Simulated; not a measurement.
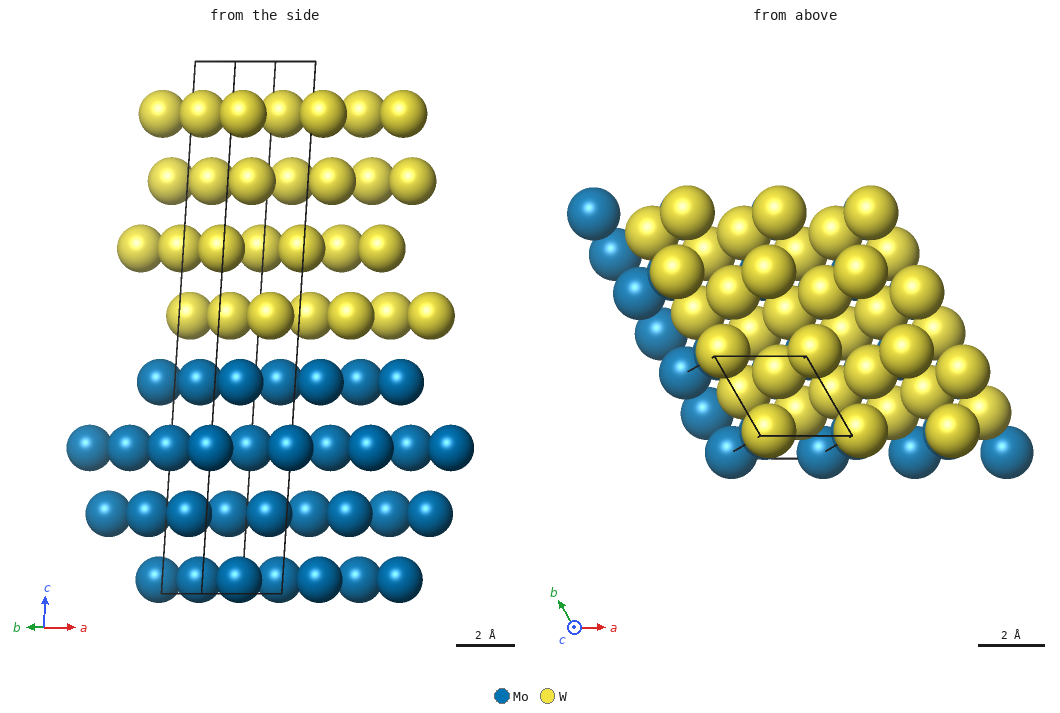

A spheres-only picture of a periodic stack of two materials, seen from the side and from above; the box is the simulation cell in a reduced setting, and 3×3 cells are drawn in the plane (a layer on the cell's face shows at both ends).

**What is joined to what, and on which faces?**

Mo (1 1 1) (Fm-3m, 4 atoms) and W (1 1 1) (Fm-3m, 4 atoms).

**Give the in-plane cell and the period of the stack.**

The in-plane vectors are 2.80 and 2.80 Å long, those of Mo, to which W is strained; the stack repeats after 18.6 Å.

The atoms and the stacking vector were relaxed with DFT PBEsol, scalar-relativistic, plane waves, PAW, the in-plane cell held. The two parents, named as they started, are listed structures, not always the stable forms, and thin layers can change their stacking on relaxation.

Timing: the PBEsol cell relaxation behind this (8 atoms in its input) took 7.7 min on one thread (processor not recorded). The program was a development build.
